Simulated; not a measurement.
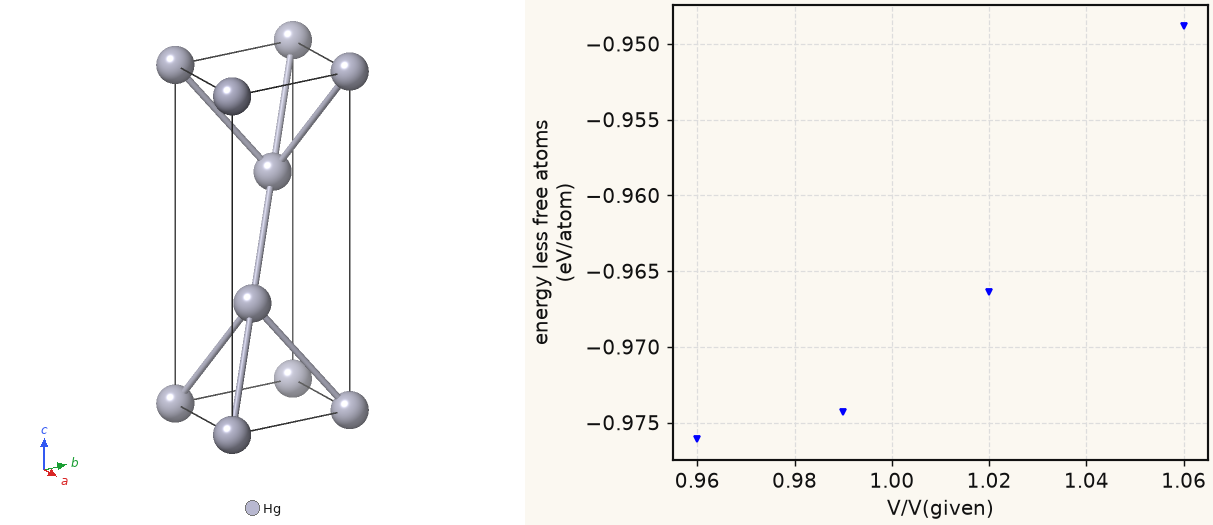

Calculation: periodic Kohn-Sham DFT of a crystal at fixed atoms, scaled to the stated factor times the given cell, energy less spherical unpolarised free atoms. Level: LDA, no spin-orbit coupling.

method all-electron LAPW; relativity scalar; k mesh 12×12×12; occupations Fermi–Dirac; smearing width 0.03 eV; basis error target 0.5 (meV/atom); nucleus Gaussian.

Cell as given: a = 2.997 Å, b = 2.997 Å, c = 2.997 Å, α = 70.52°, β = 70.52°, γ = 70.52°; 1 atom.

**Figure.** Energy less free atoms against V/V(given) for Hg, space group R-3m (No. 166). The conventional cell is drawn beside the plot.

V(given) is 23.16 Å³/atom.

The energy less free atoms rises from −0.9761 eV/atom at V/V(given) 0.96 to −0.9488 eV/atom at 1.06.

Keep in mind: no spin-orbit coupling on heavy atoms; the atomic fractions, and in a volume scan the shape, are frozen while scaling, which makes layered, chain and framework solids too stiff.

Run times: 4 timed runs behind this needed 15 to 18 s of wall time each, on one thread of Intel Xeon Platinum 8488C (Sapphire Rapids). The hosts were shared, and the program was a development build.
